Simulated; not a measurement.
## Single-point calculation, with input and output: TiSe2

- system: TiSe2 (slab, 12 atoms in the cell)
- method: DFT PBE+D3(BJ), scalar-relativistic, plane waves, PAW, no spin polarisation

The structure derives from an entry of the Crystallography Open Database. It belongs to a series of runs on one base structure; here: the slab at its places in the relaxed adsorbed structure.

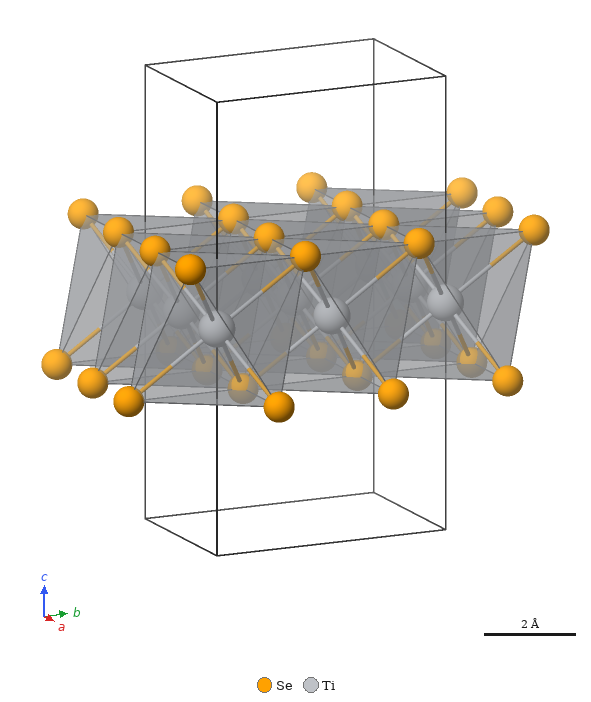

**Figure 1.** The input geometry (polyhedral view of the cell of the calculation, with the vacuum cut short, seen slightly off an axis; polyhedra are completed across the faces of the cell).

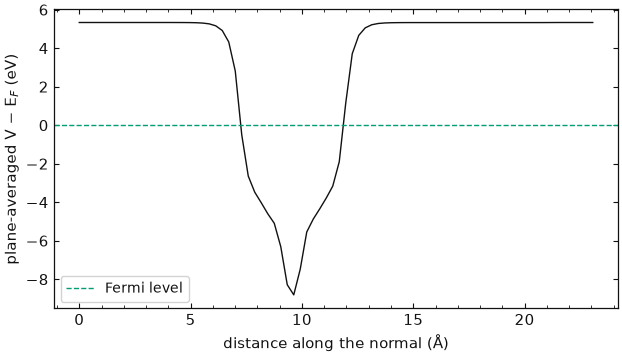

**Figure 2.** Plane average of the electrostatic potential energy of an electron across the cell, from the Fermi level. The vacuum level lies 5.33 eV above the Fermi level.

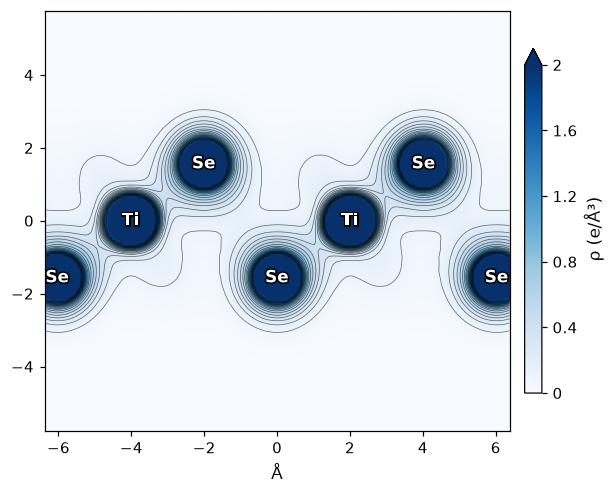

**Figure 3.** Valence electron density on the (110) plane of the calculation cell, a cut from vacuum to vacuum. Ti–Se (2.54 Å): ρ is about 0.44 e/Å³ halfway. Ti–Se (2.56 Å): ρ is about 0.42 e/Å³ halfway. The density dies away to nearly zero in the vacuum. In a PAW calculation such maps are meaningful between the atoms, not at the nuclei.

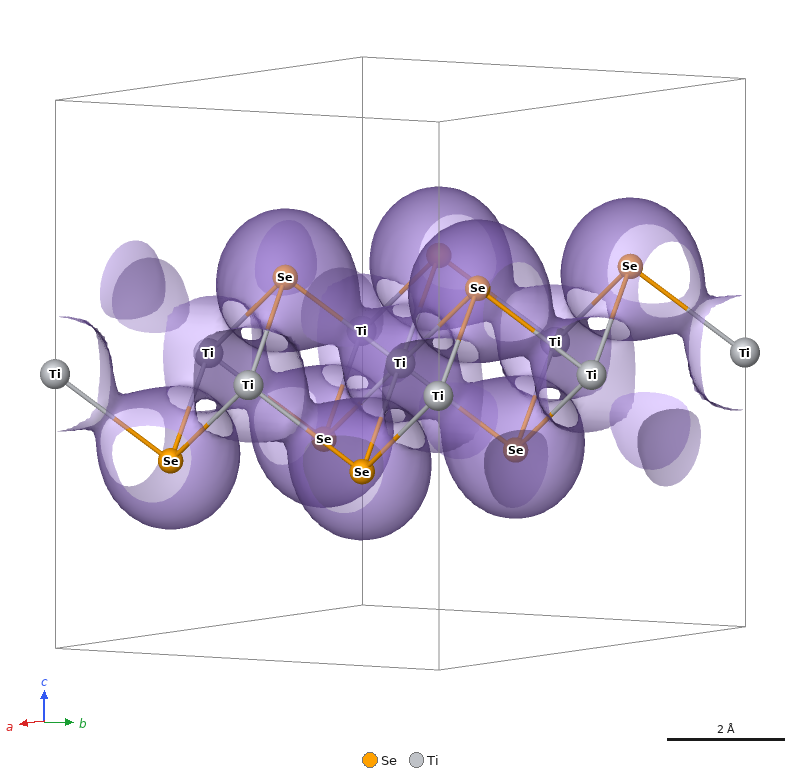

**Figure 4.** Isosurface of the valence pseudo-density at 0.3 e/Å³ (purple), seen at an oblique angle. Sticks mark near contacts. At this value the density is joined into sheets; it holds about 85 % of the electrons treated as valence (semicore included). On the grid the lowest density along these lines, outside the cores, is 0.42 e/Å³ (Ti–Se, 2.52 Å) and 0.39 e/Å³ (Ti–Se, 2.56 Å).

The input and output of the run follow.

### Input
```yaml
crystal:
  lattice:
    - [6.9607709998, 0.0, 0.0]
    - [-3.4803854999, 6.0282045158, 0.0]
    - [0.0, 0.0, 23.3525732796]
  atoms:
    - { symbol: Se, position: [0.3333333333, 0.1666666667, 0.3425746664] }
    - { symbol: Se, position: [0.3333333333, 0.6666666667, 0.3425746664] }
    - { symbol: Se, position: [0.8333333333, 0.1666666667, 0.3425746664] }
    - { symbol: Se, position: [0.8333333333, 0.6666666667, 0.3425746664] }
    - { symbol: Ti, position: [0.0003458815, -0.0012350488, 0.4097576941] }
    - { symbol: Ti, position: [-0.0002985307, 0.5029527272, 0.4096762706] }
    - { symbol: Ti, position: [0.5030479044, 0.0008600501, 0.4093721134] }
    - { symbol: Ti, position: [0.4966673682, 0.4967702841, 0.409569732] }
    - { symbol: Se, position: [0.1678401644, 0.3340459503, 0.4767465188] }
    - { symbol: Se, position: [0.1654637717, 0.8319255511, 0.4765115393] }
    - { symbol: Se, position: [0.6669326456, 0.332822933, 0.4764516347] }
    - { symbol: Se, position: [0.6662570808, 0.8343746215, 0.4763824996] }
basis:
  ecutwfc: 420
kpoints:
  mp_grid: { grid: [3, 3, 1] }
hamiltonian:
  xc: pbe
  dispersion: d3bj
scf:
  occupations: { method: gaussian, width: 0.1 }
output:
  forces: true
  eigenvalues: true
  write_density: true
  volumetric_format: npy
efield:
  axis: 3
  dipole_correction: true
  ramp_width: 0.04
```

Command:
```bash
dft run input.yaml --threads 4 --pin off --max-ram 12288MiB --backend cpu --events-out ev --progress --plain --runs-dir out
```

### The program's output
```
Engine: dft, x86_64-unknown-linux-gnu
Pseudopotentials: kind: paw
Pseudopotential: Se, paw, valence charge 16, recommended cutoff 420 eV (normal), Se.paw
Pseudopotential: Ti, paw, valence charge 12, recommended cutoff 420 eV (normal), Ti.paw
Functional definition: PBE
  parameter kappa = 0.804
  parameter beta = 0.06672455060314922
  exchange = pbe_x(kappa = kappa, mu = beta*pi^2/3)
  correlation = pbe_c(beta = beta)
Crystal: 12 atoms, lattice volume = 979.896 Å³
Basis set: ecut = 420 eV, 19213 PW (Γ), exchange–correlation on 96×96×320 points (8 copies of the dense FFT grid, shifted against one another)
Bands: 106, of which v1, the nominal top of the filled ones, is band 88 counted from 1 (87 counted from 0)
Symmetry: 1 space group operations
Space group: P1 (ITA 1), of the structure as read, at distance tolerance 9.9e-5 Å
k-points: 5 of 9 (time reversal used)
Non-local potential: Se, projectors of the file, l = 0: 2, l = 1: 2, l = 2: 3, l = 3: 1
Non-local potential: Ti, projectors of the file, l = 0: 3, l = 1: 2, l = 2: 3, l = 3: 1
PAW form: soft (Blöchl's): semilocal exchange-correlation on the pseudo side does not see the compensation charge
PAW one-centre angular grid: Se, 590 points (default); XC on 64 Gauss nodes
PAW one-centre angular grid: Ti, 590 points (default); XC on 64 Gauss nodes
Initial density: superposition of atomic densities (neutral atoms: chi_scale 0, normalization atom), corrected by the library's trained network
Initial wavefunctions: pseudopotential atomic-orbital guess
Functional: x = pbe(κ = 0.804, μ = 0.2195149727645171), c = pbe(β = 0.06672455060314922)
SCF iter   1: F=—  HF=-53768.360284 eV  |F-HF|=—  |Δ(HF+E_count)|=         —  Δρ=9.70e-4  dr2=1.29e-2  ethr=1.77e-3  p=0.001 e·Å  D=1.12e-4 V/Å  ΔV_dip=-0.00 eV  dr2_dipole=2.31e-6  V_vac-E_F(+/−)=5.42/5.42 eV  ⟨swp⟩=6.8  Hψ=2033  notcnv=0
efield: sawtooth ramp at fractional position 0.8897 (placed from the atoms, in the widest stretch of the axis that holds none; the zero of the levels goes with the place), width 0.0400; the density the first Hamiltonian is built on has a dipole p = 0.001 e·Å; the dipole correction subtracts the counter field D = 1.12e-4 V/Å, which shifts the + side's vacuum level by -0.00 eV against the − side's; the planar-averaged density in the ramp window peaks in size at 2.2e-6 e/Å³
preconditioner: auto → LDOS  [insulator: Δε(μ)=0.167 eV  Ē_g=6.984 eV  σ=0.100 eV  W_gap=0.59  n_scr=134 (ndim 8)  ℏωp=9.5 eV  f_vac=0.715  D(μ)=4.36/eV (n_scr^D=6)  ε∞_Penn≈2.8  β→1.0]
SCF iter   2: F=—  HF=-53768.366170 eV  |F-HF|=—  |Δ(HF+E_count)|=   5.89e-3  Δρ=8.26e-4  dr2=1.52e-2  ethr=7.34e-6  p=0.002 e·Å  D=2.86e-4 V/Å  ΔV_dip=-0.01 eV  dr2_dipole=5.78e-6  V_vac-E_F(+/−)=5.36/5.37 eV  ⟨swp⟩=3.0  Hψ=1113  notcnv=0
SCF iter   3: F=—  HF=-53768.365266 eV  |F-HF|=—  |Δ(HF+E_count)|=   9.04e-4  Δρ=3.63e-4  dr2=3.11e-3  ethr=7.34e-6  p=0.001 e·Å  D=1.22e-4 V/Å  ΔV_dip=-0.00 eV  dr2_dipole=1.42e-6  V_vac-E_F(+/−)=5.32/5.32 eV  ⟨swp⟩=2.0  Hψ=603  notcnv=0
SCF iter   4: F=—  HF=-53768.364975 eV  |F-HF|=—  |Δ(HF+E_count)|=   2.91e-4  Δρ=9.38e-5  dr2=2.23e-4  ethr=1.77e-6  p=0.001 e·Å  D=1.68e-4 V/Å  ΔV_dip=-0.00 eV  dr2_dipole=3.25e-8  V_vac-E_F(+/−)=5.33/5.33 eV  ⟨swp⟩=2.0  Hψ=579  notcnv=0
SCF iter   5: F=—  HF=-53768.364940 eV  |F-HF|=—  |Δ(HF+E_count)|=   3.48e-5  Δρ=2.02e-5  dr2=6.07e-6  ethr=1.27e-7  p=0.001 e·Å  D=1.69e-4 V/Å  ΔV_dip=-0.00 eV  dr2_dipole=1.74e-8  V_vac-E_F(+/−)=5.33/5.33 eV  ⟨swp⟩=2.0  Hψ=621  notcnv=0
SCF iter   6: F=—  HF=-53768.364843 eV  |F-HF|=—  |Δ(HF+E_count)|=   9.66e-5  Δρ=2.96e-6  dr2=1.65e-7  ethr=3.45e-9  p=0.001 e·Å  D=1.76e-4 V/Å  ΔV_dip=-0.00 eV  dr2_dipole=7.11e-10  V_vac-E_F(+/−)=5.33/5.33 eV  ⟨swp⟩=3.0  Hψ=1002  notcnv=0
SCF iter   7: F=-53768.364844 eV  HF=-53768.364844 eV  |F-HF|=1.13e-7  |Δ(HF+E_count)|=   5.21e-7  Δρ=1.06e-6  dr2=7.86e-9  ethr=5.68e-11  p=0.001 e·Å  D=1.74e-4 V/Å  ΔV_dip=-0.00 eV  dr2_dipole=1.10e-10  V_vac-E_F(+/−)=5.33/5.33 eV  ⟨swp⟩=10.6  Hψ=2219  notcnv=0
SCF 1 converged in 7 iterations: F = -53768.364844 eV  dr2 = 7.86e-9
  greatest PAW one-centre occupation: 1.000 electrons in one spin orbital (limit 2), on the Se atom at site 9 (counted from 0), in its partial waves of l = 2
SCF converged after 7 iterations
Free energy (F): -53768.364844 eV
Harris-Foulkes:  -53768.364844 eV  (|F-HF|=1.13e-7)
Internal energy: -53768.342902 eV  (E = F + TS)
E sigma→0 (E₀):  -53768.353873 eV
Entropy (-TS):   -0.021942 eV (-1.828 meV/atom)
Fermi energy:    -1.381007 eV
Dipole field:    D = 0.000180 V/Å  (p = 0.000977 e·Å, saw-weighted, corrected)
Work function:   Φ+ = 5.3292 eV   Φ− = 5.3334 eV
Levels:          The Fermi level and band energies are counted from a zero that moves with the ramp; work functions are not
--- Per-component energies (eV) ---
  E_band       = -5610.454188
  E_kinetic    = 2039.240730
  E_local      = -184331.543559  (includes V_loc(G=0)·N_el)
  E_nonlocal   = -4740.900722
  E_hartree    = 90812.235239
  E_xc         = -1228.020983
  E_vxc        = -1278.907794  (∫ρ·V_xc dr)
  E_paw        = -19475.470630  (= ΣΔE_a)
  E_vpaw       = 1077.181760  (= ΣTr[D̂ρ^β])
  E_aug_tail   = -0.004333  (compensation charges beyond the density's cutoff)
  E_efield     = 0.000000  (sawtooth field / dipole correction)
  E_vefield    = 0.000074  (∫n·V_field dr)
  E_ewald      = 63159.808946
  E_disp       = -3.687591  (pairwise vdW)
  E_smearing   = -0.021942  (= −TS)
  E_closure    = 0.000000  (closes the sum)
  Σ components = -53768.364844   (vs F -53768.364844, Δ=0.00e0)
--- Forces (eV/Å), atoms counted from 1 ---
  atom   1  Se    -0.03192865     0.02264408    -0.01709970
  atom   2  Se     0.00609631    -0.02275941     0.00249780
  atom   3  Se    -0.00244333    -0.02372133     0.01088664
  atom   4  Se     0.02966628     0.01405159    -0.00476470
  atom   5  Ti    -0.05339995     0.03431398    -0.01716749
  atom   6  Ti     0.04024319    -0.03916168    -0.04543389
  atom   7  Ti     0.04623739    -0.01223573    -0.00762062
  atom   8  Ti    -0.03829921     0.02917190     0.00708413
  atom   9  Se     0.00686908    -0.02401029    -0.02620743
  atom  10  Se     0.00152746     0.03574412     0.04041818
  atom  11  Se    -0.02556514     0.00114922     0.03147278
  atom  12  Se     0.02099651    -0.01518626     0.02591414
  max |Σ_I F_I| component: 2.02e-5 eV/Å
--- Band table (eV; the first three rows and the last of 5) ---
  k-point 0: bands = ["-58.8556", "-58.8481", "-58.8448", "-58.8430", "-48.5631", "-48.5619", "-48.5602", "-48.5594", "-48.5584", "-48.5582", "-48.5578", "-48.5569", "-48.5529", "-48.5522", "-48.5498", "-48.5490", "-48.5487", "-48.5485", "-48.5471", "-48.5464", "-48.5406", "-48.5387", "-48.5377", "-48.5364", "-48.5359", "-48.5357", "-48.5352", "-48.5336", "-48.5300", "-48.5285", "-48.5271", "-48.5268", "-48.5258", "-48.5255", "-48.5254", "-48.5245", "-48.5243", "-48.5231", "-48.5226", "-48.5216", "-48.5163", "-48.5135", "-48.5128", "-48.5106", "-35.1689", "-35.1680", "-35.1672", "-35.0964", "-35.0893", "-35.0879", "-35.0857", "-35.0748", "-35.0712", "-35.0695", "-35.0642", "-35.0640", "-15.0794", "-14.1659", "-13.6441", "-13.6419", "-13.6384", "-13.4967", "-13.4948", "-13.4918", "-6.4886", "-6.4877", "-6.4848", "-5.9422", "-5.4892", "-5.4886", "-5.4883", "-4.0726", "-4.0691", "-4.0673", "-3.6026", "-3.6019", "-3.5973", "-3.4167", "-3.4154", "-3.2616", "-3.2584", "-3.2562", "-2.8675", "-2.2949", "-2.2916", "-2.2905", "-1.4095", "-1.4037", "-1.4007", "-0.8017", "-0.8003", "-0.7067", "-0.7023", "-0.5444", "0.1609", "0.1619", "0.1627", "0.5577", "0.5583", "0.5590", "2.1421", "2.1465", "2.1471", "2.2739", "2.2757", "2.3925"]
  k-point 1: bands = ["-58.8540", "-58.8490", "-58.8448", "-58.8439", "-48.5631", "-48.5618", "-48.5601", "-48.5594", "-48.5584", "-48.5582", "-48.5578", "-48.5570", "-48.5530", "-48.5521", "-48.5500", "-48.5491", "-48.5485", "-48.5484", "-48.5473", "-48.5465", "-48.5406", "-48.5387", "-48.5378", "-48.5364", "-48.5359", "-48.5356", "-48.5353", "-48.5336", "-48.5300", "-48.5285", "-48.5272", "-48.5268", "-48.5258", "-48.5255", "-48.5254", "-48.5245", "-48.5243", "-48.5231", "-48.5226", "-48.5216", "-48.5163", "-48.5135", "-48.5128", "-48.5106", "-35.1552", "-35.1538", "-35.1424", "-35.1032", "-35.0998", "-35.0911", "-35.0895", "-35.0815", "-35.0789", "-35.0716", "-35.0710", "-35.0700", "-14.7798", "-14.0707", "-14.0190", "-13.6928", "-13.6494", "-13.6424", "-13.5116", "-13.5073", "-5.9666", "-5.9567", "-5.5738", "-5.5569", "-5.3617", "-5.3513", "-5.1156", "-4.5022", "-4.3583", "-4.1100", "-4.1049", "-3.9044", "-3.8950", "-3.5921", "-3.5898", "-3.4494", "-3.3567", "-3.1892", "-3.1823", "-2.8810", "-2.8478", "-2.3326", "-2.2613", "-1.7875", "-1.2320", "-0.8222", "-0.5731", "-0.5542", "0.0687", "0.0868", "0.1441", "0.1574", "0.2156", "0.4074", "0.4197", "0.4300", "1.3375", "1.3849", "1.4150", "1.7529", "2.0607", "2.0636"]
  k-point 2: bands = ["-58.8540", "-58.8488", "-58.8452", "-58.8436", "-48.5631", "-48.5618", "-48.5601", "-48.5593", "-48.5584", "-48.5582", "-48.5578", "-48.5569", "-48.5530", "-48.5521", "-48.5500", "-48.5491", "-48.5485", "-48.5485", "-48.5473", "-48.5465", "-48.5406", "-48.5387", "-48.5378", "-48.5364", "-48.5359", "-48.5356", "-48.5353", "-48.5336", "-48.5300", "-48.5285", "-48.5271", "-48.5268", "-48.5258", "-48.5255", "-48.5254", "-48.5245", "-48.5243", "-48.5231", "-48.5226", "-48.5216", "-48.5163", "-48.5135", "-48.5128", "-48.5106", "-35.1548", "-35.1542", "-35.1424", "-35.1031", "-35.0997", "-35.0917", "-35.0890", "-35.0816", "-35.0785", "-35.0727", "-35.0702", "-35.0699", "-14.7798", "-14.0708", "-14.0191", "-13.6927", "-13.6481", "-13.6436", "-13.5113", "-13.5078", "-5.9643", "-5.9593", "-5.5743", "-5.5566", "-5.3591", "-5.3537", "-5.1154", "-4.5022", "-4.3584", "-4.1088", "-4.1051", "-3.9024", "-3.8964", "-3.5924", "-3.5893", "-3.4501", "-3.3577", "-3.1882", "-3.1839", "-2.8813", "-2.8480", "-2.3322", "-2.2607", "-1.7854", "-1.2342", "-0.8242", "-0.5681", "-0.5580", "0.0750", "0.0879", "0.1439", "0.1527", "0.2136", "0.4067", "0.4217", "0.4284", "1.3402", "1.3901", "1.4077", "1.7530", "2.0581", "2.0668"]
  k-point 4: bands = ["-58.8541", "-58.8480", "-58.8464", "-58.8431", "-48.5631", "-48.5619", "-48.5602", "-48.5594", "-48.5583", "-48.5581", "-48.5577", "-48.5568", "-48.5530", "-48.5523", "-48.5498", "-48.5491", "-48.5487", "-48.5485", "-48.5472", "-48.5464", "-48.5406", "-48.5387", "-48.5377", "-48.5364", "-48.5359", "-48.5357", "-48.5353", "-48.5336", "-48.5300", "-48.5285", "-48.5272", "-48.5268", "-48.5258", "-48.5255", "-48.5254", "-48.5245", "-48.5243", "-48.5231", "-48.5226", "-48.5216", "-48.5163", "-48.5135", "-48.5128", "-48.5106", "-35.1558", "-35.1532", "-35.1424", "-35.1039", "-35.0988", "-35.0912", "-35.0897", "-35.0819", "-35.0781", "-35.0735", "-35.0698", "-35.0697", "-14.7798", "-14.0714", "-14.0181", "-13.6924", "-13.6493", "-13.6437", "-13.5107", "-13.5077", "-5.9662", "-5.9572", "-5.5738", "-5.5569", "-5.3615", "-5.3512", "-5.1157", "-4.5023", "-4.3579", "-4.1094", "-4.1056", "-3.9038", "-3.8951", "-3.5918", "-3.5896", "-3.4500", "-3.3575", "-3.1892", "-3.1823", "-2.8809", "-2.8479", "-2.3326", "-2.2613", "-1.7871", "-1.2320", "-0.8225", "-0.5729", "-0.5542", "0.0715", "0.0891", "0.1410", "0.1552", "0.2159", "0.4069", "0.4200", "0.4300", "1.3397", "1.3825", "1.4152", "1.7527", "2.0554", "2.0692"]
```

### Summary

- outcome: converged
- electrons treated: 176
- free energy: −53768.3648 eV
- work function, top face: 5.33 eV
- work function, bottom face: 5.33 eV
- Fermi energy: −1.381 eV
- gap on the k-point mesh: none (metallic)
- work function (upper face): 5.33 eV
- largest force (length of the vector): 0.072 eV/Å
- hardware: 4 threads of Intel Xeon (Sapphire Rapids), 16 GiB of memory available, shared host
- wall time: 7.3 s (CPU time 28 s)
- peak memory: 2.1 GiB
